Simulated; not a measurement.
System: Hg, space group P6/mmm (No. 191).

Structure:
```
CELL_PARAMETERS angstrom
4.54000 0.00000 0.00000
-2.27000 3.93180 0.00000
0.00000 0.00000 3.87000
ATOMIC_POSITIONS crystal
Hg 0.33333 0.66667 0.50000
Hg 0.00000 0.00000 0.00000
Hg 0.66667 0.33333 0.50000
```

One of the inputs:
```
crystal:
  lattice:
    - [4.5550851948, 0.0, 0.0]
    - [-2.2775425974, 3.944819495, 0.0]
    - [0.0, 0.0, 3.8828572373]
  atoms:
    - { symbol: Hg, position: [0.3333333333, 0.6666666667, 0.5] }
    - { symbol: Hg, position: [0.0, 0.0, 0.0] }
    - { symbol: Hg, position: [0.6666666667, 0.3333333333, 0.5] }
kpoints:
  mp_grid: { grid: [8, 8, 9] }
scf:
  occupations: { method: fermi_dirac, width: 0.05 }
hamiltonian:
  xc: pbesol
  pseudopotentials: { kind: all_electron, datasets: crystal }
output:
  forces: true
  stress: true
  eigenvalues: true
  efg: { contact_densities: true }
```

Launched with:
```bash
dft run input.yaml --threads 1 --pin off --max-ram 4096MiB --backend cpu --events-out ev --progress --plain --runs-dir out
```

Calculation: periodic Kohn-Sham DFT of a crystal at fixed atoms, scaled to the stated factor times the given cell; pressure positive in compression. Level: PBEsol, no spin-orbit coupling.

method all-electron PAW; relativity scalar; k mesh 8×8×9; occupations Fermi–Dirac; smearing width 0.05 eV; nucleus Gaussian.

V(given) is 23.03 Å³/atom.

Describe the result: the pressure and largest field gradient Vzz against V/V(given). The V/V(given) takes the values 0.94, 0.98, 1.01, 1.04.

The pressure falls from 13.704 GPa at V/V(given) 0.94 to 5.032 GPa at 1.04. The largest field gradient Vzz falls from 27.671 1e21 V/m² at V/V(given) 0.94 to 24.039 1e21 V/m² at 1.04.

| V/V(given) | pressure (GPa) | largest field gradient Vzz (1e21 V/m²) |
| --- | --- | --- |
| 0.94 | 13.704 | 27.671 |
| 0.98 | 9.536 | 26.379 |
| 1.01 | 6.987 | 25.204 |
| 1.04 | 5.032 | 24.039 |

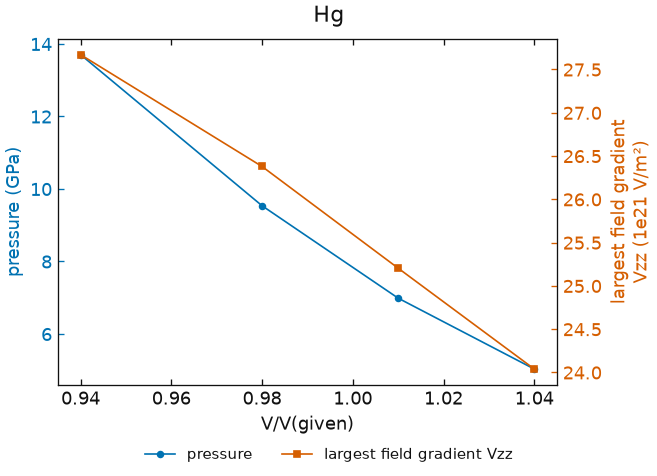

Note: field gradient without spin-orbit coupling on heavy atoms; no gap: field gradients move with the k mesh; no spin-orbit coupling on heavy atoms; the volumes run don't bracket the minimum of the energy, so any equilibrium value is extrapolated; the atomic fractions, and in a volume scan the shape, are frozen while scaling, which makes layered, chain and framework solids too stiff.

Cost: 4 timed runs behind this (inputs of 3 atoms) took 14 to 15 s of wall time each, on one thread of Arm Neoverse V1. The hosts were shared, and the program was a development build.
